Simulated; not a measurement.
Read the following structure.

```yaml
crystal:
  lattice:
    - [3.62107, 0.00000, 0.00000]
    - [0.00000, 3.62107, 0.00000]
    - [0.00000, 0.00000, 13.56492]
  atoms:
    - { symbol: Zr, position: [0.00000, 0.00000, 0.62167] }
    - { symbol: Zr, position: [0.00000, 0.00000, 0.23225] }
    - { symbol: Zr, position: [0.50000, 0.50000, 0.03754] }
    - { symbol: Zr, position: [0.50000, 0.50000, 0.42696] }
    - { symbol: O, position: [0.00000, 0.50000, 0.69675] }
    - { symbol: O, position: [0.00000, 0.50000, 0.30733] }
    - { symbol: O, position: [0.00000, 0.50000, 0.11262] }
    - { symbol: O, position: [0.00000, 0.50000, 0.50204] }
    - { symbol: O, position: [0.50000, 0.00000, 0.74131] }
    - { symbol: O, position: [0.50000, 0.00000, 0.35189] }
    - { symbol: O, position: [0.50000, 0.00000, 0.15717] }
    - { symbol: O, position: [0.50000, 0.00000, 0.54660] }
```

Question: Characterise the structure given above.

Answer: The structure is one of ZrO$_{2}$. Its lattice is primitive orthorhombic, its space group Pmm2 (No. 25). Content of the cell: 4 Zr, 8 O (Z = 4). Counting atoms within bonding range gives coordination numbers of Zr 4 to 8 (mean 7.0) and O 2 to 4 (mean 3.5). Some metal-metal contacts may not be counted. The contacts within bonding distance build ZrO2 layers parallel to (001).

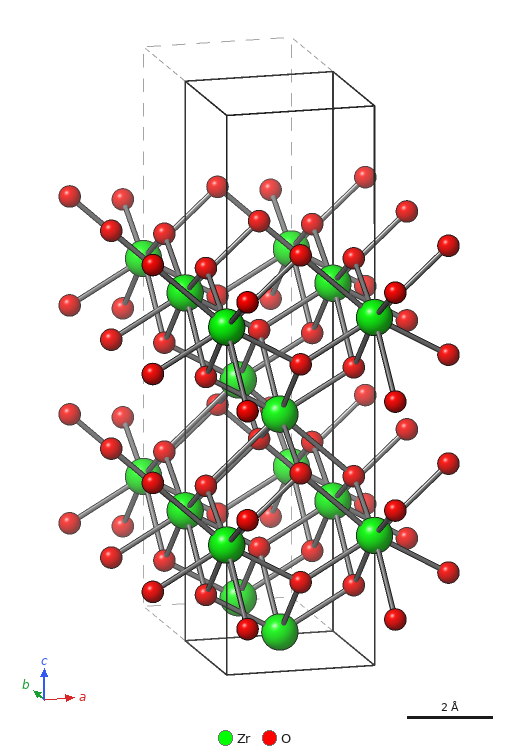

The image is a ball-and-stick drawing of a crystal, viewed slightly off an axis. The structure is repeated 1×2×1 times; solid lines mark one conventional unit cell. Some neighbours outside the box are added.

Its origin is a structure as deposited in the Crystallography Open Database. The crystal was then opened or pressed together across a cut. It was run through an electronic-structure code as a DFT input.

At this level of theory the run's own cell isn't at rest (forces up to 2.2 eV/Å), so its distances can differ from those at equilibrium, the more so the softer the solid.

Run time: the PBE single point behind this (12 atoms in its input) took 26 s of wall time on 2 threads of Arm Neoverse V2, with a peak memory of 0.55 GiB. The command was `dft run input.yaml --threads 2 --pin off --max-ram 5120MiB --backend cpu --events-out ev --progress --plain --runs-dir out`. The host was shared, so the time is rough. The program was a development build.
